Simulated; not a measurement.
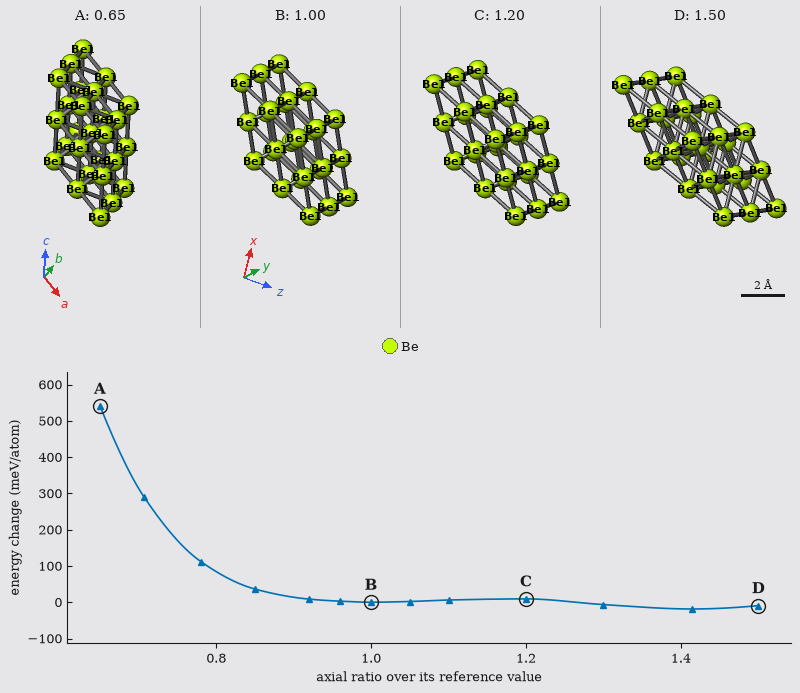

A scan of crystalline Be (Im-3m): the ratio of the cell's length along z to its lengths across, counted as 1 for the reference, is changed at fixed volume (a tetragonal or Bain path), with the atoms kept at their fractional coordinates. x, y and z are the Cartesian axes of the input. The lettered frames are marked on the plot. Style: ball-and-stick. Shown: the cell of the calculation, repeated 2 × 2 × 2 with one cell outlined, slightly off an axis.

All numbers below come from an electronic-structure code, DFT PBEsol, scalar-relativistic, plane waves, PAW. Settings: plane-wave cutoff 420 eV; k-point mesh 30 × 30 × 30; occupations gaussian; smearing width 0.15 eV; no spin polarisation. Energies (free energies at the smearing named) are counted from the cell as listed in its source, which wasn't relaxed.

Q: Read off the main features of the energy profile.

A: The lowest computed point lies at the relative ratio 1.414 (−19 meV/atom). The end points stand at 540 meV/atom (0.65) and −9 meV/atom (1.50). The unrelaxed reference is under a pressure of −2.0 GPa. The distortion takes the space group from Im-3m to I4/mmm, except for Fm-3m at 1.414. At the relative ratio 1.50 the cell of the drawing goes a 2.170 → 2.257 Å, b 2.170 → 2.257 Å, c 2.170 → 2.257 Å, α 109.5° → 122.0°, β 109.5° → 122.0°, γ 109.5° → 86.6°.

Time and hardware: 13 of the runs behind this (PBEsol single point) took 1.3 to 5.1 s of wall time each (median 3.6 s), on one thread (processor not recorded). The program was a development build.
